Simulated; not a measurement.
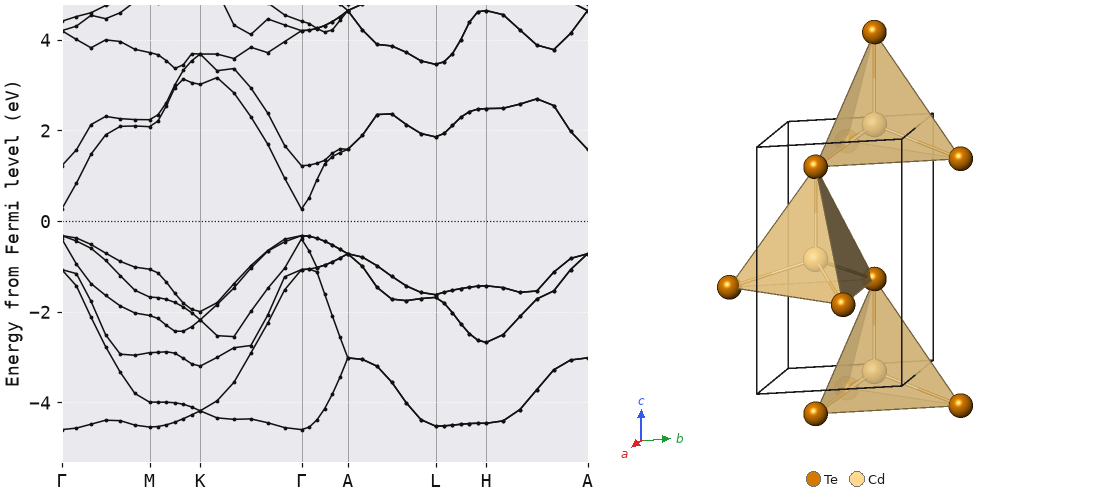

Band structure, beside the structure. Energies are counted from the Fermi level. The path runs straight from each named point to the next. The path has few k points, so lines between them are rough.

System: wurtzite CdTe, space group P6_3mc, 4 atoms in the cell; a = 4.633 Å, c = 7.602 Å (hexagonal axes).

Computed with an electronic-structure code: PBEsol, all-electron LAPW, no spin polarisation, no spin-orbit coupling, 7×7×4 k mesh, Fermi-Dirac smearing of 0.05 eV.

> Metal, semiconductor or insulator, and what is the gap?

A semiconductor. The gap along this path is 0.59 eV and direct: both edges lie at Γ.

> How much do the top valence band and the lowest conduction band disperse along the path?

The top valence band spans 1.7 eV and the lowest conduction band 2.9 eV.

> How many bands meet at the valence-band top?

Two bands meet at the valence-band top at Γ: it is doubly degenerate (spin aside). The next level lies only 0.07 eV lower.

Spin-orbit coupling is left out, which matters for Te. LDA, GGA and most meta-GGA functionals understate gaps. The usual form of CdTe is zincblende.

The PBEsol band structure behind this (4 atoms in its input) needed 30 s of wall time on 2 threads of Intel Xeon Platinum 8375C (Ice Lake), with a peak memory of 0.52 GiB. The host was shared, so the time is rough. The program was a development build.
